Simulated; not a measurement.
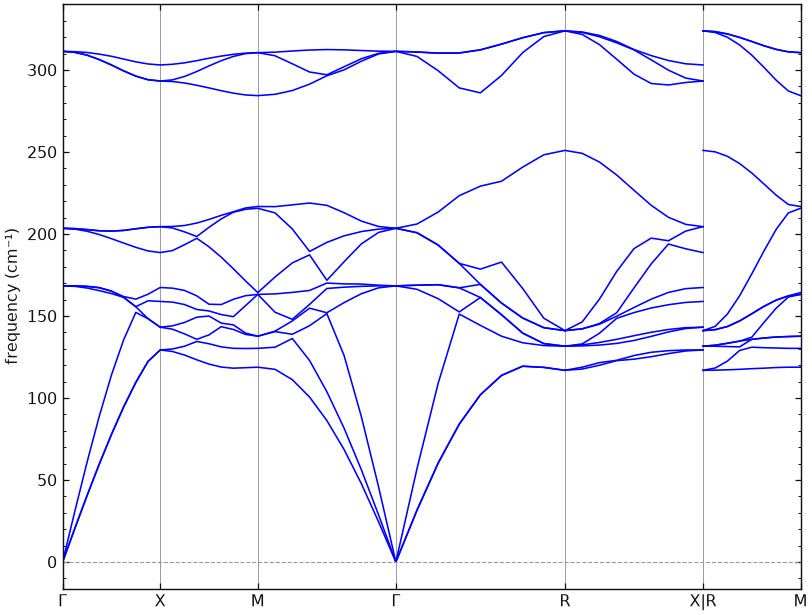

The picture above shows the phonon dispersion along Γ–X–M–Γ–R–X|R–M for AlCu₃, space group Pm-3m (No. 221). Imaginary frequencies are drawn as negative.

The given structure:
```xyz
4
Lattice="3.5896 0.0000 0.0000 0.0000 3.5896 0.0000 0.0000 0.0000 3.5896" Properties=species:S:1:pos:R:3 pbc="T T T"
Al    0.0000    0.0000    0.0000
Cu    1.7948    1.7948    0.0000
Cu    1.7948    0.0000    1.7948
Cu    0.0000    1.7948    1.7948
```

Method: harmonic phonon frequencies at points of high symmetry, interpolated from the force constants of a q mesh with the long-range term in polar insulators, imaginary frequencies are negative; plane waves with PAW datasets, Γ-centred k mesh. Level: LDA, no spin polarisation.

```tsv
setting	value
wave cutoff	420 eV
k mesh	12×12×12
occupations	Fermi–Dirac
smearing width	0.15 eV
pressure	0 GPa
phonon method	linear response
q mesh	2×2×2
```

This calculation gives: highest frequency on the path 323.9 cm⁻¹ and lowest frequency at R 116.9 cm⁻¹.

Now the cell is expanded by 2.0 % in volume, to 11.79 Å³/atom. Predict the effect.

The highest frequency on the path falls from 323.9 to 310.9 cm⁻¹ (−4.0 %) and the lowest frequency at R falls from 116.9 to 112.7 cm⁻¹ (−3.6 %). The shift of the highest frequency on the path amounts to a Grüneisen parameter of 2.07.

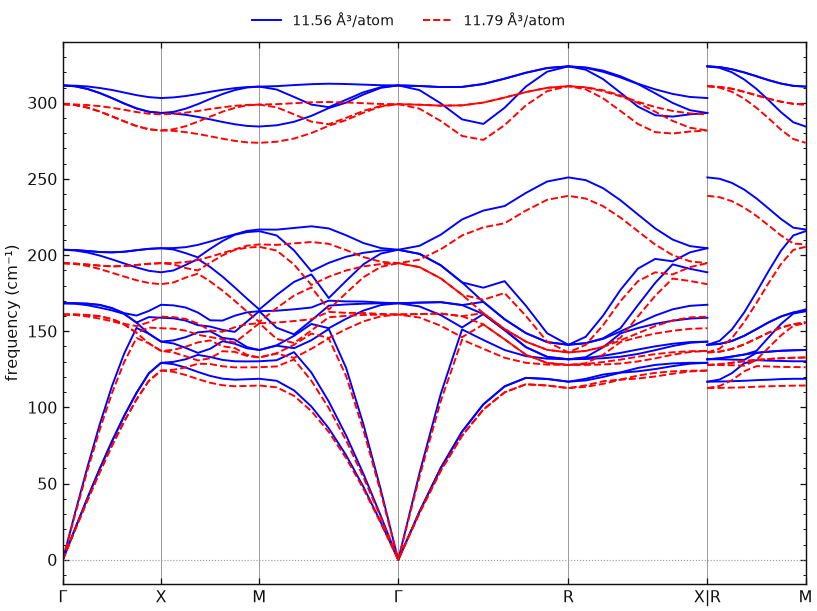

The two results together.

For both, limits of the calculation: levels loosely converged; metal sensitive to the k mesh; the branches are interpolated from a coarse 2×2×2 mesh of wave vectors.

Time and hardware: of two timed runs behind this (LDA phonon), the shorter took 4.4 min of wall time and the longer 4.9 min, on 2 threads of Intel Xeon 6975P-C (Granite Rapids). Launch command: `dft run input.yaml --threads 2 --pin off --max-ram 6144MiB --backend cpu --events-out ev --progress --plain --runs-dir out`. The hosts were shared, and the program was a development build.
